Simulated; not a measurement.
In

```
In
1.0
    -1.66964   -2.89190    0.00000
     1.66964   -2.89190    0.00000
     0.00000   -1.92793    8.20746
In
3
Cartesian
  0.0194 -5.8319 5.4150
  -0.0034 -1.9329 2.7378
  -0.0081 -1.9561 8.1799
```

Space group P1; a structure from a database of computed crystals, not necessarily the ambient phase; changed on purpose from its base cell (atoms moved at random by about 0.05 A).

Computed with Kohn-Sham DFT of a periodic cell, PBEsol, built-in PAW.

Q: Predict the valence pseudo-density and electron localisation function between the atoms.

A: In–In (3.34 Å): the density is about 0.13 e/Å³ at the midpoint; the ELF is about 0.25 at the midpoint: no shared electron pair shows on this line.

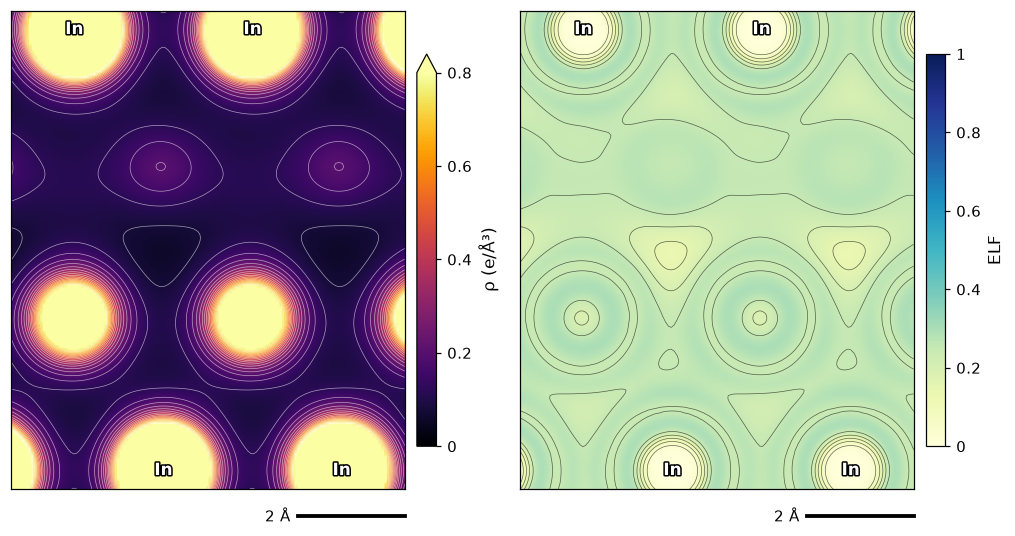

Computed valence pseudo-density and electron localisation function on the (100) plane of the conventional cell, in this order. Atoms just off the plane (In, 0.6 Å away) can leave unmarked features too.

In a PAW calculation such maps are meaningful between the atoms, not at the nuclei.

Timing: a run of the PBEsol single point behind this (3 atoms in its input) took 47 s of wall time on one thread of Intel Xeon at 2.3 GHz, with a peak memory of 0.78 GiB. The host was shared, and the program was a development build.
